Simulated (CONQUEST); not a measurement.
C: single-point calculation

- system: C (4 atoms in the cell)
- method: Kohn-Sham DFT of a periodic cell, PBE, PseudoDojo NC PBE, no spin polarisation (CONQUEST 1.3)

The structure derives from an entry of the Crystallography Open Database. It belongs to a series of runs on one base structure; here: atoms moved at random by about 0.05 A.

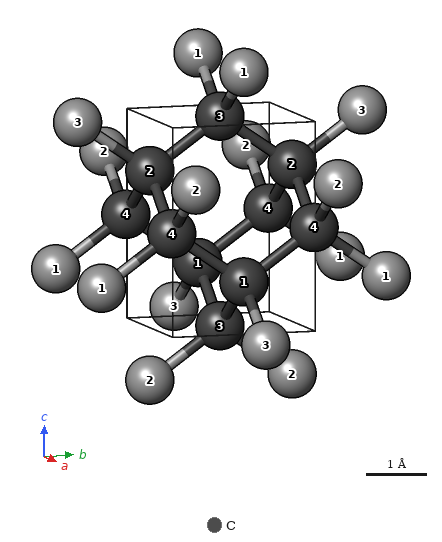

Figure 1. The structure as given in the input (ball-and-stick view of the cell of the calculation, seen slightly off an axis; neighbours outside the cell are drawn fainter; atoms are numbered from 1 in the order of the input). Near neighbours in the crystal (not all of them lie inside the picture): C has 4 C at 1.52 to 1.59 Å.

**Summary**

```tsv
quantity	value
outcome	converged
space group (tolerance 0.01 Å)	C2/m (12)
electrons treated	16
free energy	−654.5210 eV
Fermi energy	−5.375 eV
gap on the k-point mesh	3.36 eV
pressure	8.12 GPa
largest force (length of the vector)	1.756 eV/Å
hardware	1 thread of Intel Xeon @ 2.90GHz (Ice Lake), 16 GiB of memory available, shared host
wall time	1.9 min
peak memory	0.3 GiB
```

The cell is under a pressure of 8.1 GPa at this level, so it is not at its equilibrium volume.

**Input**
```
IO.Title C
IO.Coordinates coords.dat
IO.FractionalAtomicCoords T
IO.Iprint 2
IO.Iprint_init 1
General.NumberOfSpecies 1
General.PseudopotentialType hamann
AtomMove.TypeOfRun static
AtomMove.FullStress T
Grid.GridCutoff 80
DM.SolutionMethod diagon
Diag.MPMesh T
Diag.GammaCentred T
Diag.MPMeshX 8
Diag.MPMeshY 8
Diag.MPMeshZ 6
Diag.kT 0.00183747
minE.SCTolerance 1e-6
SC.MaxIters 100
IO.AtomChargeOutput T
%block ChemicalSpeciesLabel
1 12.010 C
%endblock
```

Run as:
```bash
Conquest
```

**Log**
```
Simulation cell dimensions:     4.7660 a0 x     4.7660 a0 x     6.7402 a0

      Atomic coordinates (a0)
         Atom         X         Y         Z  Species
            1    0.0218    2.3704    1.6879        1
            2    2.4048    4.7534    5.0579        1
            3    2.3236    2.3608    6.6993        1
            4    4.7066    4.7438    3.3292        1

         Monkhorst-Pack mesh:   8 x   8 x   6 gamma-centred
        This calculation includes non-local pseudopotentials,
         with a maximum core radius of      6.24713685

    Job title: C
    Job to be run: static calculation

    Ground state search:
      Support functions represented with PAO basis
      1:1 PAO to SF mapping
      Non-spin-polarised electrons
      Solving for the K matrix using diagonalisation
      Using Fermi-Dirac smearing

    Integration grid size:     20 x   20 x   32

    Integration grid spacing:  0.238 a0 x 0.238 a0 x 0.211 a0

    Number of species:  1
    --------------------------------------------------------
    |   #  mass (au)  Charge (e)  SF Rad (a0)  NSF  Label  |
    --------------------------------------------------------
    |   1     12.010       4.000        6.672   13  C      |
    --------------------------------------------------------
          SCF tolerance:                 0.00000100
          SCF iterations:               100

    The functional used will be GGA PBE96

           radial cut-off to be used is taken to be max PAO cut-off radius for this species:    6.247137

           greatest ang. mom. for making density from PAOs:  2
    Minimum blocs/proc is      200. Maximum blocs/proc is      200
    set_atom_dens: In set_atomic_density, electrons :      16.000000000000
 matrix_size & matrix_size_padH =           52          52

    Screened ion int: energy:     -14.950599780721 Ha

    new_SC_potl: Starting.  Tolerance:  0.10000E-05

    PulayMixSC: Starting Pulay mixing, A_up =  0.500 A_dn =  0.500
    PulayMixSC: Spin non-polarised calculation.
          Harris-Foulkes Energy            :       -24.089520902418172 Ha
          (TS=0 as O(N) or entropic contribution is negligible)
          DFT Total Energy                 :       -24.045108800158722 Ha
          Total number of electrons        :        15.999999999999897
    PulayMixSC: Pulay iteration     1 residual:              0.10328E-01
          Harris-Foulkes Energy            :       -24.057628663145383 Ha
          (TS=0 as O(N) or entropic contribution is negligible)
          DFT Total Energy                 :       -24.052174513769607 Ha
          Total number of electrons        :        15.999996514837640
    PulayMixSC: Pulay iteration     2 residual:              0.43120E-02
          Harris-Foulkes Energy            :       -24.053197697172500 Ha
          (TS=0 as O(N) or entropic contribution is negligible)
          DFT Total Energy                 :       -24.053202360855430 Ha
          Total number of electrons        :        15.999990561651895
    PulayMixSC: Pulay iteration     3 residual:              0.43975E-03
          Harris-Foulkes Energy            :       -24.053205393744218 Ha
          (TS=0 as O(N) or entropic contribution is negligible)
          DFT Total Energy                 :       -24.053204343441330 Ha
          Total number of electrons        :        15.999987659927900
    PulayMixSC: Pulay iteration     4 residual:              0.45898E-04
          Harris-Foulkes Energy            :       -24.053204552521642 Ha
          (TS=0 as O(N) or entropic contribution is negligible)
          DFT Total Energy                 :       -24.053204531163509 Ha
          Total number of electrons        :        15.999987517683659
    PulayMixSC: Pulay iteration     5 residual:              0.65081E-05
          Harris-Foulkes Energy            :       -24.053204535782442 Ha
          (TS=0 as O(N) or entropic contribution is negligible)
          DFT Total Energy                 :       -24.053204535235416 Ha
          Total number of electrons        :        15.999987555813941
    PulayMixSC: Pulay iteration     6 residual:              0.76798E-06
    PulayMixSC: Reached SCF tolerance of  0.76798E-06 after      6 iterations
      | Number of electrons      =        15.999988
      |* band energy as 2Tr[K.H] =        -9.336029583965049 Ha
      |  screened ion-ion energy =       -14.950599780720866 Ha
      |  Ha correction           =        -0.626107054893047 Ha
      |  XC correction           =         0.859519509597049 Ha
      |* Harris-Foulkes energy   =       -24.053204535782442 Ha
      |* DFT total energy        =       -24.053204535235416 Ha
      |  estimated accuracy      =        -0.000000000547026 Ha

    force: Forces on atoms (Ha/a0)
    force:  Atom   X              Y              Z
    force:     1  -0.0302656876  -0.0041138235  -0.0152836980
    force:     2  -0.0302656876  -0.0041138235  -0.0152836980
    force:     3   0.0301617043   0.0040480625   0.0153166699
    force:     4   0.0301617043   0.0040480625   0.0153166699

    force: Maximum force :        0.03026569(Ha/a0) on atom         1 in x direction
    force: Force Residual:        0.03411189 Ha/a0
    force: Total stress:         -7.16641982    -0.01179474     1.70821757 GPa
                            -0.01179474    -9.01340311    -0.34844696
                             1.70821757    -0.34844696    -8.19335486
    force: Average pressure:      8.12439260 GPa

    force: Finished force
    get_E_and_F: Change in energy during last step of electronic optimisation:  0.16739E-07

    BIBLIOGRAPHY: Please consider citing the following references in the conquest.bib file

    CONQUEST:         Bowler2002pt, Miyazaki2004, Nakata2020
    Basis:            Bowler2019
    DM:               Bowler:2006xr
    Pseudopotentials: Hamann2013, Bowler2019
    XC functional:    Perdew1996
```

**File coords.dat**
```
    4.7660140857     0.0000000000     0.0000000000
    0.0000000000     4.7660140857     0.0000000000
    0.0000000000     0.0000000000     6.7401617577
4
  0.0045825000   0.4973565000   0.2504195000 1 T T T
  0.5045825000   0.9973565000   0.7504195000 1 T T T
  0.4875410000   0.4953390000   0.9939420000 1 T T T
  0.9875410000   0.9953390000   0.4939420000 1 T T T
```

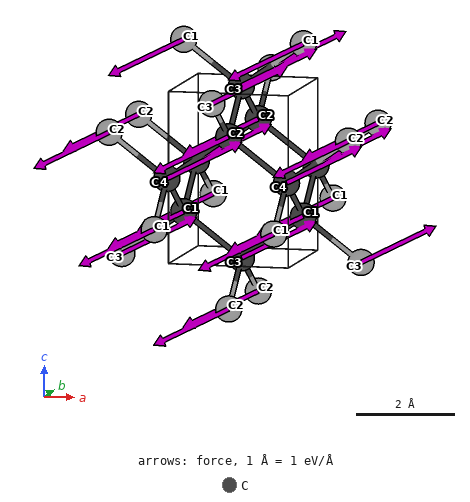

Figure 2. Forces on the atoms as pink arrows (ball-and-stick view of the cell of the calculation, seen slightly off an axis; neighbours outside the cell are drawn fainter; atoms are numbered from 1 in the order of the input). The largest act on C1, C2 (1.76 eV/Å); C3, C4 (1.75 eV/Å). The geometry is not a stationary point of this energy.
